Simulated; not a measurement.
Geometry relaxation of FeBiO₃ (part 1 of 3)

The run: geometry relaxation of FeBiO₃ (10 atoms in the cell). Method and program: DFT PBE+D3(BJ), scalar-relativistic, plane waves, PAW.

The structure derives from a Materials Project entry. The run did not end well. It belongs to a series of runs on one base structure; here: volume × 0.97, shape and atoms relaxed.

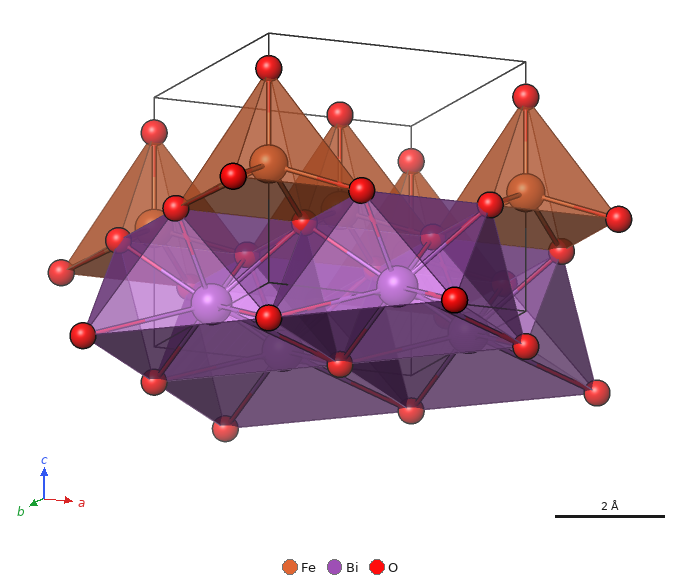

*The structure as given in the input (polyhedral view of the cell of the calculation, seen at an oblique angle; polyhedra are completed across the faces of the cell).*

### Input file
```yaml
crystal:
  lattice:
    - [5.1948970446, 0.0, 0.0]
    - [0.0, 5.1948970446, 0.0]
    - [0.0, 0.0, 4.7546104109]
  atoms:
    - { symbol: Fe, position: [0.0, 0.0, 0.4756036429], spin: -3.71 }
    - { symbol: Fe, position: [0.5, 0.5, 0.4756036039], spin: 3.71 }
    - { symbol: Bi, position: [0.0, 0.5, 0.0422200603] }
    - { symbol: Bi, position: [0.5, 0.0, 0.0422200603] }
    - { symbol: O, position: [0.5, 0.5, 0.8582983447], spin: 0.25 }
    - { symbol: O, position: [0.0, 0.0, 0.8582983961], spin: -0.25 }
    - { symbol: O, position: [0.2499999948, 0.7500000052, 0.332940223] }
    - { symbol: O, position: [0.7500000052, 0.2499999948, 0.332940223] }
    - { symbol: O, position: [0.2499999948, 0.2499999948, 0.332940223] }
    - { symbol: O, position: [0.7500000052, 0.7500000052, 0.332940223] }
basis:
  ecutwfc: 420
kpoints:
  mp_grid: { grid: [6, 6, 6] }
hamiltonian:
  xc: pbe
  dispersion: d3bj
scf:
  occupations: { method: gaussian, width: 0.02 }
output:
  forces: true
  stress: true
  eigenvalues: true
  populations: true
magnetization:
  spin_polarized: true
relax:
  adjacent_minimum: "off"
  f_tol: 0.01
  max_steps: 30
  cell: { stress_tol: 0.1, fix: [volume] }
```

Run on 2 threads of Arm Neoverse V2, 128 GiB of memory available, shared host.

Run as:
```bash
dft run input.yaml --threads 2 --pin off --max-ram 5120MiB --backend cpu --events-out ev --progress --plain --runs-dir out
```

### Output
```
Engine: dft, aarch64-unknown-linux-gnu
Pseudopotentials: kind: paw
Pseudopotential: Fe, paw, valence charge 16, recommended cutoff 420 eV (normal), Fe.paw
Pseudopotential: Bi, paw, valence charge 15, recommended cutoff 420 eV (normal), Bi.paw
Pseudopotential: O, paw, valence charge 6, recommended cutoff 420 eV (normal), O.paw
Functional definition: PBE
  parameter kappa = 0.804
  parameter beta = 0.06672455060314922
  exchange = pbe_x(kappa = kappa, mu = beta*pi^2/3)
  correlation = pbe_c(beta = beta)
Crystal: 10 atoms, lattice volume = 128.312 Å³
Basis set: ecut = 420 eV, 2503 PW (Γ), exchange–correlation on 72×72×64 points (8 copies of the dense FFT grid, shifted against one another)
Bands: 64, of which v1, the nominal top of the filled ones, is band 49 counted from 1 (48 counted from 0)
Symmetry: 8 space group operations
Space group: P4mm (ITA 99), of the structure as read, at distance tolerance 5.0e-5 Å
Magnetic group: BNS 99.169 (UNI 829), of the structure as read, at distance tolerance 5.0e-5 Å
k-points: 40 of 216 (time reversal used)
Non-local potential: Fe, projectors of the file, l = 0: 3, l = 1: 2, l = 2: 3, l = 3: 1
Non-local potential: Bi, projectors of the file, l = 0: 2, l = 1: 2, l = 2: 2, l = 3: 2
Non-local potential: O, projectors of the file, l = 0: 2, l = 1: 2, l = 2: 1
PAW form: soft (Blöchl's): semilocal exchange-correlation on the pseudo side does not see the compensation charge
PAW one-centre angular grid: Fe, 590 points (default); XC on 64 Gauss nodes
PAW one-centre angular grid: Bi, 590 points (default); XC on 64 Gauss nodes
PAW one-centre angular grid: O, 110 points (default); XC on 64 Gauss nodes
Initial density: superposition of atomic densities (chi_scale 0.1, normalization cell, long waves kept (reshape's long-wave potential 0.03 eV rms))
Starting moments: Σ|m| = 7.92 μB on 4 of 10 sites
Starting magnetic order: antiferromagnet; a translation exchanges its spin sublattices: spin-degenerate at every k-point
Initial wavefunctions: pseudopotential atomic-orbital guess
Functional: x = pbe(κ = 0.804, μ = 0.2195149727645171), c = pbe(β = 0.06672455060314922)
WARN: the translation (0.5, 0.5, 0) carries every atom to within crystal.symmetry.tolerance of an atom of its element with the starting moment reversed, but both spin channels are solved: site 4 translated lies 5.14e-8 (fractional; 2.44e-7 Å) from site 5 (counted from 0 in this solve's list of atoms, which can differ from the deck's where the deck declares a space group, asks for a supercell or sets defects), and one channel is solved only where every such distance is under 5.68e-14 (fractional). A two-channel solve makes about twice the Hamiltonian applications of a one-channel solve. Where the deck types every atom, coordinates typed digit for digit as the partner's plus the translation, between 0 and 1 (0.2553 and 0.7553), lie under that distance; relaxed ones, or ones converted from Cartesian, may not. crystal.symmetry.spin_inversion_symmetry: false solves both channels without this notice (see the input reference for what else it changes)
SCF iter   1: F=—  HF=-37156.495313 eV  |F-HF|=—  |Δ(HF+E_count)|=         —  Δρ=5.42e-2 (↑5.42e-2 ↓5.42e-2)  dr2=1.35e1  dr2_m=6.79e-1  M=0.000 μB ∫|m|=8.090 μB  β_m=0.30  ethr=3.10e-3  ⟨swp⟩=6.0  Hψ=17738  notcnv=0  defer=82
Mixer restart at iter 1: flushing history
preconditioner: auto → Resta (q_TF=auto, 2.608 Å⁻¹)  ε∞=4.6  [insulator: Δε(μ)=0.047 eV  Ē_g=15.539 eV  σ=0.020 eV  W_gap=0.88  n_scr=30 (ndim 8)  ℏωp=29.7 eV  f_vac=0.000  D(μ)=0.29/eV (n_scr^D=0)  ε∞_Penn≈4.6]
spin=Collinear: Resta preconditioning applied to the charge; magnetization (m = ρ↑ − ρ↓) channel mixes plain (no charge-response kernel on spin).
SCF iter   2: F=—  HF=-37155.935158 eV  |F-HF|=—  |Δ(HF+E_count)|=   5.60e-1  Δρ=2.67e-2 (↑2.67e-2 ↓2.67e-2)  dr2=2.42e0  dr2_m=3.92e-1  M=0.000 μB ∫|m|=8.225 μB  β_m=0.38  ethr=3.10e-3  ⟨swp⟩=3.0  Hψ=10466  notcnv=0  defer=768
SCF iter   3: F=—  HF=-37157.110561 eV  |F-HF|=—  |Δ(HF+E_count)|=    1.18e0  Δρ=1.56e-2 (↑1.56e-2 ↓1.56e-2)  dr2=7.28e-1  dr2_m=1.15e-1  M=0.000 μB ∫|m|=8.242 μB  β_m=0.65  ethr=2.47e-3  ⟨swp⟩=2.1  Hψ=6420  notcnv=0  defer=736
SCF iter   4: F=—  HF=-37158.095511 eV  |F-HF|=—  |Δ(HF+E_count)|=   9.85e-1  Δρ=9.98e-3 (↑9.97e-3 ↓9.98e-3)  dr2=3.23e-1  dr2_m=1.96e-2  M=0.000 μB ∫|m|=8.380 μB  β_m=0.61  ethr=7.43e-4  ⟨swp⟩=3.0  Hψ=8379  notcnv=0  defer=690
SCF iter   5: F=—  HF=-37158.073296 eV  |F-HF|=—  |Δ(HF+E_count)|=   2.22e-2  Δρ=3.68e-3 (↑3.68e-3 ↓3.68e-3)  dr2=4.77e-2  dr2_m=6.35e-3  M=0.000 μB ∫|m|=8.372 μB  β_m=0.80  ethr=3.30e-4  ⟨swp⟩=2.4  Hψ=8298  notcnv=0  defer=682
SCF iter   6: F=—  HF=-37158.089060 eV  |F-HF|=—  |Δ(HF+E_count)|=         —  Δρ=1.93e-3 (↑1.93e-3 ↓1.93e-3)  dr2=1.09e-2  dr2_m=1.47e-3  M=0.000 μB ∫|m|=8.432 μB  β_m=0.80  ethr=4.87e-5  ⟨swp⟩=2.1  Hψ=7580  notcnv=0  defer=678
Mixer restart at iter 6: flushing history
SCF iter   7: F=—  HF=-37158.090664 eV  |F-HF|=—  |Δ(HF+E_count)|=   1.60e-3  Δρ=1.63e-3 (↑1.63e-3 ↓1.63e-3)  dr2=9.83e-3  dr2_m=2.28e-4  M=0.000 μB ∫|m|=8.402 μB  β_m=0.64  ethr=1.12e-5  ⟨swp⟩=2.0  Hψ=8200  notcnv=0  defer=700
SCF iter   8: F=—  HF=-37158.089097 eV  |F-HF|=—  |Δ(HF+E_count)|=   1.57e-3  Δρ=2.66e-4 (↑2.65e-4 ↓2.66e-4)  dr2=3.85e-4  dr2_m=1.30e-5  M=0.000 μB ∫|m|=8.418 μB  β_m=0.70  ethr=1.00e-5  ⟨swp⟩=2.0  Hψ=8080  notcnv=0  defer=700
SCF iter   9: F=—  HF=-37158.089357 eV  |F-HF|=—  |Δ(HF+E_count)|=   2.60e-4  Δρ=2.13e-4 (↑2.12e-4 ↓2.13e-4)  dr2=1.81e-4  dr2_m=5.04e-6  M=0.000 μB ∫|m|=8.414 μB  β_m=0.69  ethr=3.93e-7  ⟨swp⟩=2.0  Hψ=7605  notcnv=0  defer=700
SCF iter  10: F=—  HF=-37158.089378 eV  |F-HF|=—  |Δ(HF+E_count)|=   2.11e-5  Δρ=1.03e-4 (↑1.03e-4 ↓1.02e-4)  dr2=2.54e-5  dr2_m=2.34e-6  M=0.000 μB ∫|m|=8.415 μB  β_m=0.72  ethr=1.85e-7  ⟨swp⟩=2.0  Hψ=9307  notcnv=0  defer=700
SCF iter  11: F=—  HF=-37158.089674 eV  |F-HF|=—  |Δ(HF+E_count)|=   2.96e-4  Δρ=3.24e-5 (↑3.24e-5 ↓3.24e-5)  dr2=4.53e-6  dr2_m=4.51e-8  M=0.000 μB ∫|m|=8.415 μB  β_m=0.79  ethr=2.59e-8  ⟨swp⟩=2.0  Hψ=8980  notcnv=0  defer=700
SCF iter  12: F=—  HF=-37158.089678 eV  |F-HF|=—  |Δ(HF+E_count)|=   3.71e-6  Δρ=1.71e-5 (↑1.55e-5 ↓1.71e-5)  dr2=1.36e-6  dr2_m=3.14e-8  M=0.000 μB ∫|m|=8.415 μB  β_m=0.89  ethr=4.62e-9  ⟨swp⟩=2.0  Hψ=7232  notcnv=0  defer=700
SCF iter  13: F=—  HF=-37158.089679 eV  |F-HF|=—  |Δ(HF+E_count)|=   9.15e-7  Δρ=9.68e-6 (↑6.30e-6 ↓9.68e-6)  dr2=2.44e-7  dr2_m=8.10e-9  M=0.000 μB ∫|m|=8.415 μB  β_m=0.71  ethr=1.39e-9  ⟨swp⟩=2.0  Hψ=8823  notcnv=0  defer=700
SCF iter  14: F=—  HF=-37158.089679 eV  |F-HF|=—  |Δ(HF+E_count)|=   1.93e-8  Δρ=3.87e-6 (↑3.87e-6 ↓2.94e-6)  dr2=2.97e-8  dr2_m=3.38e-9  M=0.000 μB ∫|m|=8.415 μB  β_m=0.84  ethr=2.49e-10  ⟨swp⟩=2.0  Hψ=8876  notcnv=0  defer=700
SCF iter  15: F=-37158.089679 eV  HF=-37158.089679 eV  |F-HF|=2.58e-9  |Δ(HF+E_count)|=   3.62e-9  Δρ=1.39e-6 (↑8.75e-7 ↓1.39e-6)  dr2=4.81e-9  dr2_m=2.74e-10  M=0.000 μB ∫|m|=8.415 μB  ethr=3.03e-11  ⟨swp⟩=9.3  Hψ=22493  notcnv=0
SCF 1 converged in 15 iterations: F = -37158.089679 eV  dr2 = 4.81e-9
  greatest PAW one-centre occupation: 1.003 electrons in one spin orbital (limit 2), on the Fe atom at site 0 (counted from 0), in its partial waves of l = 1
relax step   1: F+E_penalty+E_count = -37158.08967856 eV  Δ(F+E_penalty+E_count) = +0.000e0 eV  max|allowed force component| = 4.234e-1 eV/Å  Δτ_max = 0.0000 Å  P = +4.830 GPa  Ω = 128.312 Å³  fix = [volume]  reactions: volume +4.830 GPa  (15 SCF iters, dr2 threshold 1.00e-7 eV, accepted)
Basis set: ecut = 420 eV, 2495 PW (Γ), exchange–correlation on 72×72×64 points (8 copies of the dense FFT grid, shifted against one another)
Initial density: handed on by an earlier stage of this run
Starting moments: Σ|m| = 7.92 μB on 4 of 10 sites; this step starts from the density that it was given
Initial wavefunctions: those handed on with the density
the translation (0.5, 0.5, 0) carries every atom to within crystal.symmetry.tolerance of an atom of its element with the starting moment reversed, but both spin channels are solved: site 4 translated lies 2.65e-7 (fractional; 1.25e-6 Å) from site 5 (counted from 0 in this solve's list of atoms, which can differ from the deck's where the deck declares a space group, asks for a supercell or sets defects), and one channel is solved only where every such distance is under 5.68e-14 (fractional). A two-channel solve makes about twice the Hamiltonian applications of a one-channel solve. Where the deck types every atom, coordinates typed digit for digit as the partner's plus the translation, between 0 and 1 (0.2553 and 0.7553), lie under that distance; relaxed ones, or ones converted from Cartesian, may not. crystal.symmetry.spin_inversion_symmetry: false solves both channels without this notice (see the input reference for what else it changes)
iter 1 solved again at ethr=1.43e-5 eV; its pass at ethr=3.10e-3 eV (dr2=1.40e-2 eV) is discarded
SCF iter   1: F=—  HF=-37158.108071 eV  |F-HF|=—  |Δ(HF+E_count)|=         —  Δρ=2.21e-3 (↑2.21e-3 ↓2.21e-3)  dr2=1.37e-2  dr2_m=9.04e-4  M=0.000 μB ∫|m|=8.395 μB  β_m=0.65  ethr=1.43e-5  ⟨swp⟩=3.1  Hψ=26320  notcnv=0
preconditioner: auto → Resta (q_TF=auto, 2.608 Å⁻¹)  ε∞=4.7  [insulator: Δε(μ)=0.481 eV  Ē_g=15.463 eV  σ=0.020 eV  W_gap=1.00  n_scr=30 (ndim 8)  ℏωp=29.7 eV  f_vac=0.029  D(μ)=0.00/eV (n_scr^D=0)  ε∞_Penn≈4.7]
spin=Collinear: Resta preconditioning applied to the charge; magnetization (m = ρ↑ − ρ↓) channel mixes plain (no charge-response kernel on spin).
SCF iter   2: F=—  HF=-37158.105571 eV  |F-HF|=—  |Δ(HF+E_count)|=   2.50e-3  Δρ=8.93e-4 (↑8.93e-4 ↓8.93e-4)  dr2=3.07e-3  dr2_m=1.19e-4  M=0.000 μB ∫|m|=8.403 μB  β_m=0.52  ethr=1.40e-5  ⟨swp⟩=2.1  Hψ=9572  notcnv=0
SCF iter   3: F=—  HF=-37158.105992 eV  |F-HF|=—  |Δ(HF+E_count)|=   4.21e-4  Δρ=5.02e-4 (↑5.02e-4 ↓5.02e-4)  dr2=7.38e-4  dr2_m=6.58e-5  M=0.000 μB ∫|m|=8.402 μB  β_m=0.63  ethr=3.13e-6  ⟨swp⟩=2.0  Hψ=7908  notcnv=0
SCF iter   4: F=—  HF=-37158.106477 eV  |F-HF|=—  |Δ(HF+E_count)|=   4.86e-4  Δρ=2.91e-4 (↑2.91e-4 ↓2.91e-4)  dr2=2.40e-4  dr2_m=6.28e-5  M=0.000 μB ∫|m|=8.407 μB  β_m=0.82  ethr=7.53e-7  ⟨swp⟩=2.3  Hψ=7584  notcnv=0
SCF iter   5: F=—  HF=-37158.106709 eV  |F-HF|=—  |Δ(HF+E_count)|=   2.31e-4  Δρ=1.20e-4 (↑1.20e-4 ↓1.20e-4)  dr2=5.05e-5  dr2_m=8.63e-6  M=0.000 μB ∫|m|=8.411 μB  β_m=0.90  ethr=2.45e-7  ⟨swp⟩=2.0  Hψ=6960  notcnv=0
SCF iter   6: F=—  HF=-37158.106717 eV  |F-HF|=—  |Δ(HF+E_count)|=   8.00e-6  Δρ=8.02e-5 (↑8.02e-5 ↓8.01e-5)  dr2=1.61e-5  dr2_m=5.71e-7  M=0.000 μB ∫|m|=8.412 μB  β_m=0.77  ethr=5.15e-8  ⟨swp⟩=2.0  Hψ=9040  notcnv=0
SCF iter   7: F=—  HF=-37158.106717 eV  |F-HF|=—  |Δ(HF+E_count)|=   2.87e-7  Δρ=1.62e-5 (↑1.62e-5 ↓1.62e-5)  dr2=7.76e-7  dr2_m=6.74e-8  M=0.000 μB ∫|m|=8.412 μB  β_m=0.83  ethr=1.64e-8  ⟨swp⟩=2.0  Hψ=9028  notcnv=0
SCF iter   8: F=—  HF=-37158.106718 eV  |F-HF|=—  |Δ(HF+E_count)|=   9.19e-7  Δρ=1.85e-5 (↑1.85e-5 ↓1.85e-5)  dr2=1.10e-6  dr2_m=1.28e-7  M=0.000 μB ∫|m|=8.412 μB  β_m=0.83  ethr=7.91e-10  ⟨swp⟩=2.1  Hψ=7335  notcnv=0
SCF iter   9: F=-37158.106718 eV  HF=-37158.106718 eV  |F-HF|=4.13e-8  |Δ(HF+E_count)|=   1.18e-7  Δρ=5.47e-6 (↑5.47e-6 ↓5.47e-6)  dr2=7.58e-8  dr2_m=2.07e-8  M=0.000 μB ∫|m|=8.412 μB  ethr=7.91e-10  ⟨swp⟩=2.0  Hψ=14556  notcnv=0
SCF 2 converged in 9 iterations: F = -37158.106718 eV  dr2 = 7.58e-8
  greatest PAW one-centre occupation: 1.003 electrons in one spin orbital (limit 2), on the Fe atom at site 1 (counted from 0), in its partial waves of l = 1
```

Run time: the PBE+D3(BJ) fixed-volume relaxation behind this (10 atoms in its input) was stopped at its time limit after 4.6 min of wall time on 2 threads of Arm Neoverse V2. The machine was shared, so the time is rough. The program was a development build.
